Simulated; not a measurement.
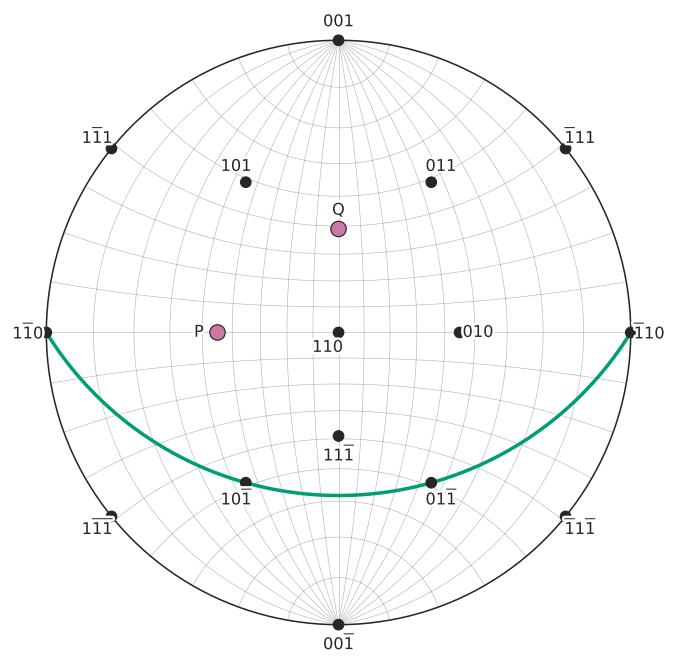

Crystal: TiSb2, a calculation's input that goes back to an entry of the Crystallography Open Database (an earlier step may have relaxed or displaced it). Stereographic projection of plane normals (upper hemisphere) centred on (1 1 0). All values are computed from the atomic coordinates in the standard setting (tolerance 0.002 Å).

a = 6.653 Å, b = 6.653 Å, c = 5.807 Å, α = 90.00°, β = 90.00°, γ = 90.00°.

### Index the poles marked P, Q.

P is (1 0 0), 45.0° from the centre; Q is (1 1 1), 39.0° from the centre.

### Which zone does the coloured great circle trace?

The zone [1 1 1]: its poles satisfy h + k + l = 0.

### What is the angle between the normals of (1 −1 0) and (0 0 1), and what are their d_hkl = 1/|g|?

90.0°; d = 4.704 Å and 5.807 Å.

Timing: the calculation behind this (6 atoms in its input) took 26 s (wall time) on 2 threads of AMD EPYC 9R45 (Zen 5). The host was shared, so the time is rough. The program was a development build.
